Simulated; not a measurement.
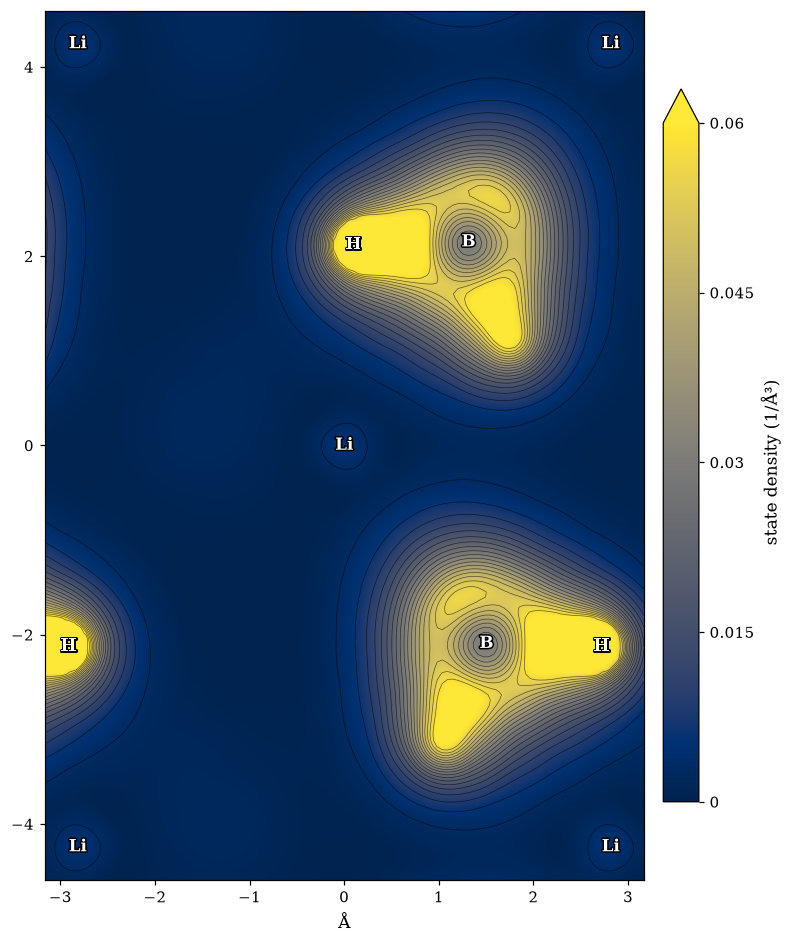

Figure. LiBH$_{4}$. Density of the Kohn–Sham states from −7.2 to −5.7 eV about the valence-band maximum (a separate group of bands), scaled to one electron a cell: a map on the (101) plane of the conventional cell.

Space group Ama2. The cell comes from a database of computed structures, not from a measurement.

Computed with DFT PBE, scalar-relativistic, plane waves, PAW.

In a PAW calculation such maps are meaningful between the atoms, not at the nuclei.

Q: What is the character of these states?

A: Löwdin projections on the PAW files' atomic orbitals give H 1s (55 %) and B 2s (40 %). In space (atomic cells sized by Bader volumes) the density divides as H about 85 %, B about 15 % and Li little. The two measures disagree here: the projection uses a minimal set of atomic orbitals, while the spatial cells share out diffuse density by volume. The group holds 4 electrons when full, in the cell of the calculation (12 atoms).

Timing: of two timed runs behind this (inputs of 12 atoms), the shorter took 7.9 s of wall time and the longer 55 s, on 4 threads of Arm Neoverse N1. The hosts were shared, and the program was a development build.
